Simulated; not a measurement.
# In16O23 (cell charge +2, with a compensating background) (cell with a defect): what the fields show

```
CELL_PARAMETERS angstrom
-5.57524 -3.21886 4.91903
5.57524 -3.21886 4.91903
0.00000 6.43773 4.91903
ATOMIC_POSITIONS crystal
In 0.64062 0.64039 0.64414
In 0.14046 0.14210 0.64297
In 0.14226 0.65283 0.13653
In 0.64595 0.13399 0.12765
In 0.86347 0.84717 0.85774
In 0.35703 0.35790 0.85954
In 0.35586 0.85961 0.35938
In 0.87235 0.36601 0.35405
In 0.33194 0.36579 0.34698
In 0.85559 0.85723 0.36046
In 0.86114 0.36319 0.86384
In 0.35925 0.85651 0.85407
In 0.13616 0.13681 0.13886
In 0.63954 0.64277 0.14441
In 0.65302 0.13421 0.66806
In 0.14593 0.64349 0.64075
O 0.10028 0.75030 0.39635
O 0.10438 0.25000 0.89562
O 0.60365 0.74970 0.89972
O 0.24902 0.39634 0.59636
O 0.74943 0.89681 0.60349
O 0.74180 0.39150 0.11260
O 0.25196 0.90045 0.10039
O 0.39651 0.60319 0.25057
O 0.88740 0.10850 0.25820
O 0.89961 0.59955 0.74804
O 0.40364 0.10366 0.75098
O 0.39878 0.75000 0.60122
O 0.89001 0.25003 0.59511
O 0.89427 0.75000 0.10573
O 0.40489 0.24997 0.10999
O 0.60306 0.39231 0.74969
O 0.10427 0.89833 0.74905
O 0.10032 0.40156 0.23030
O 0.60079 0.90531 0.25730
O 0.74270 0.59469 0.39921
O 0.25031 0.10769 0.39694
O 0.25095 0.60167 0.89573
O 0.76970 0.09844 0.89968
```

The calculation used DFT PBE, scalar-relativistic, plane waves, PAW.

Core electrons are frozen (PAW), and the valence fields are smoothed inside the atomic spheres.

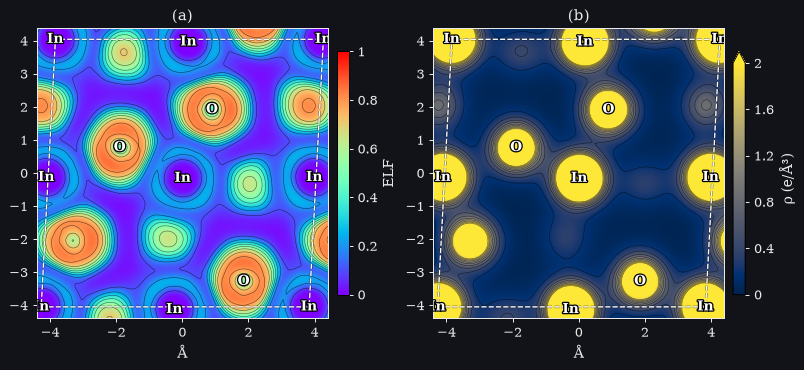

Figure 1. (a) ELF; (b) valence pseudo-density on the (001) plane of the calculation cell.

Interpret the plot.

Answer. Atoms in the plane: In and O. Atoms just off the plane (O, 0.3 Å away) can leave unmarked features too. In–O (2.13 Å): the density is about 0.55 e/Å³ at the midpoint; the ELF peaks at about 0.80 in the valence shell of O, 0.6 Å from its nucleus, and is about 0.15 at the midpoint (no localised pair shows between them). In–O (2.18 Å): ρ at the midpoint is about 0.49 e/Å³; the ELF peaks at about 0.85 in the valence shell of O, 0.6 Å from its nucleus, and is about 0.15 at the midpoint (no shared electron pair shows on this line). In–O (2.26 Å): ρ at the midpoint is about 0.42 e/Å³; the ELF peaks at about 0.85 in the valence shell of O, 0.6 Å from its nucleus, and is about 0.15 at the midpoint; no shared electron pair shows on this line. In–O (2.28 Å): the density is about 0.4 e/Å³ at the midpoint; the ELF peaks at about 0.85 in the valence shell of O, 0.6 Å from its nucleus, and drops to about 0.15 between the two atoms (no shared electron pair shows on this line). Between the atoms the lowest density in this plane is 0.03 e/Å³.

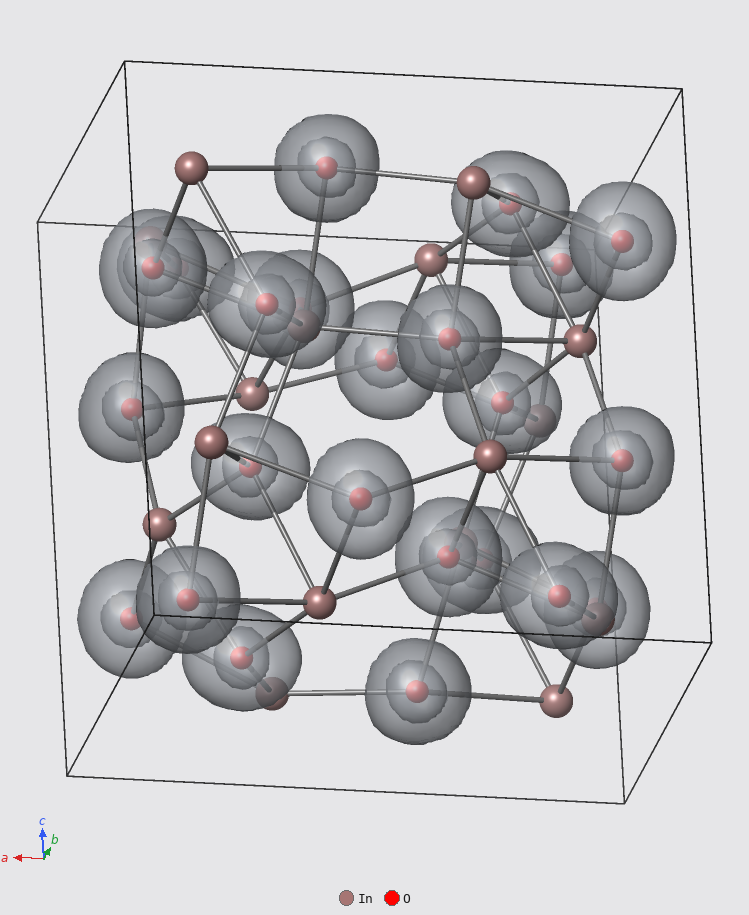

Figure 2. Isosurface of the electron localisation function at 0.75 (grey), seen at an oblique angle. Only the valence region is drawn (cores and ρ < 0.01 e/Å³ removed). Sticks mark near contacts.

Identify the bonds, lone pairs and shells in this picture.

Answer. The ELF exceeds this value in 23 regions wrapped around O (the valence shell of each), counted in one cell of 39 atoms. Regions shared between cells count once.


In–O (2.08 Å): the ELF peaks at about 0.80 in the valence shell of O, 0.6 Å from its nucleus, and is about 0.15 at the midpoint (no shared electron pair shows on this line).

Does the calculation make it a metal, or give it a gap?

Answer. It is gapped, with a Kohn–Sham gap of 1.9 eV at the computed k-points, an upper bound to the gap of this method.

The PBE relaxation behind this (39 atoms in its input) took 33 s on 4 threads of Intel Xeon 6975P-C (Granite Rapids), with a peak memory of 1.9 GiB. Launch command: `dft run input.yaml --threads 4 --pin off --max-ram 10240MiB --backend cpu --events-out ev --progress --plain --runs-dir out`. The host was shared with other jobs. The program was a development build.
